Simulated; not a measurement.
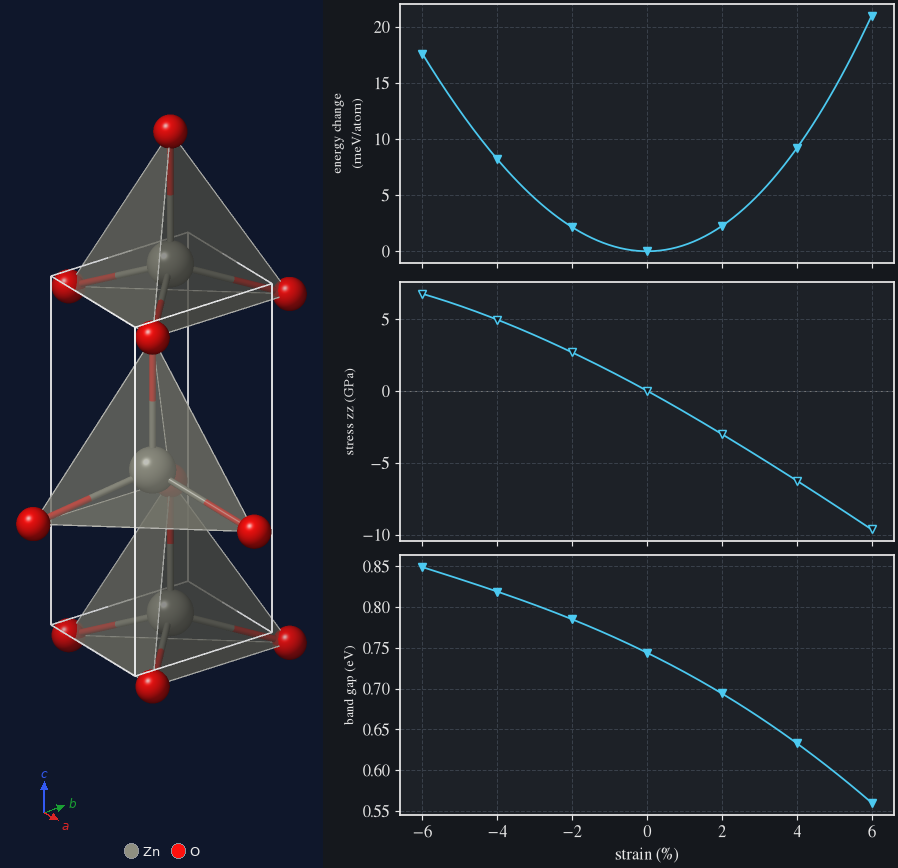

The figure shows the energy change, stress zz and band gap against strain for ZnO, space group P6_3mc (No. 186). The cell is drawn beside the plot.

Cell as given: a = 3.279 Å, b = 3.279 Å, c = 5.293 Å, α = 90.00°, β = 90.00°, γ = 120.00°; 4 atoms.

Computed with an electronic-structure code: energy, stress and cell of a relaxed crystal along a series of strains, atoms and what the cell freedom names relaxed within the symmetry; stress is positive in compression; plane waves with PAW datasets, Γ-centred k mesh; energies extrapolated to zero smearing. Level: PBE, no spin polarisation.

wave cutoff 420 eV; k mesh 12×12×6; occupations Gaussian; smearing width 0.02 eV; strain kind uniaxial along c; cell freedom lengths a and b free, angles held.

**Does the undistorted structure sit at the bottom of the curve?**

Yes: the energy rises on both sides of the starting structure, which is therefore a minimum along this path.

**What does the stress zz do across the range?**

It falls from 6.77 GPa at strain −6 % to −9.64 GPa at 6 %, and changes sign near 0 %.

**How does the band gap respond?**

It stays open and runs from 0.849 eV at strain −6 % to 0.560 eV at 6 %.

Note: a crossing between the sampled k points may be missed.

Wall-clock times with 4 atoms in the input: PBE single point, 8.1 s; PBE cell relaxation (6 runs), 99 s to 2.7 min each. They ran on one thread of Arm Neoverse V1. The times give a sense of scale, and aren't a controlled comparison. The hosts were shared with other jobs. The program was a development build.
